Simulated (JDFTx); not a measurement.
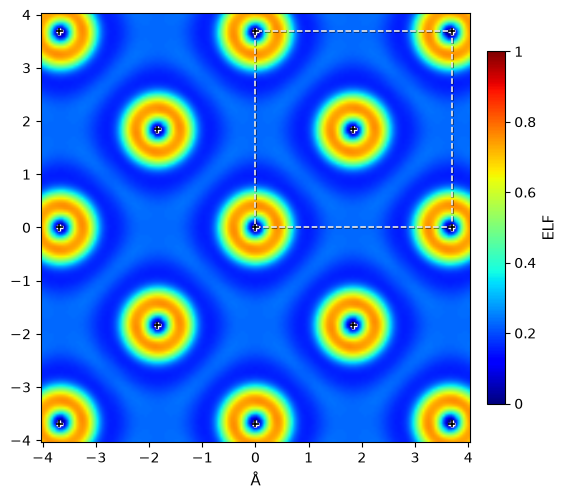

The electron localisation function on a plane through atoms (crosses mark nuclei in the plane).

Theory: JDFTx, Kohn-Sham DFT of a periodic cell, PBEsol, PseudoDojo-SR-PBEsol-0.4.1-standard.

Candidates:
A. KI, a = 7.20 Å, b = 7.20 Å, c = 7.20 Å, α = 90.00°, β = 90.00°, γ = 90.00°. Space group Fm-3m.
B. SnO, a = 3.89 Å, b = 3.89 Å, c = 4.98 Å, α = 90.00°, β = 90.00°, γ = 90.00°. Space group P4/nmm; a cell that goes back to a database of computed crystals (as listed there, or changed since), not necessarily the ambient phase; not relaxed (largest force 0.6 eV/Å); computed pressure about −5 GPa in this cell.
C. Cu, a = 3.69 Å, b = 3.69 Å, c = 3.69 Å, α = 90.00°, β = 90.00°, γ = 90.00°. Space group Fm-3m; computed pressure about −14 GPa in this cell.

**Which system is this?**

Candidate C: Cu on the (100) plane of the conventional cell, which holds Cu. Cu–Cu (2.61 Å): the ELF is about 0.20 at the midpoint; no shared electron pair shows on this line.

Timing: 3 timed runs behind this (PBEsol equation of state) took 37 s to 5.9 min of wall time each, on one thread of various AMD EPYC, Arm Neoverse and Intel Xeon processors. Launch command of the longest: `jdftx -c 1 -i SnO.in -o SnO.out`. The hosts were shared with other jobs, which can slow a run.
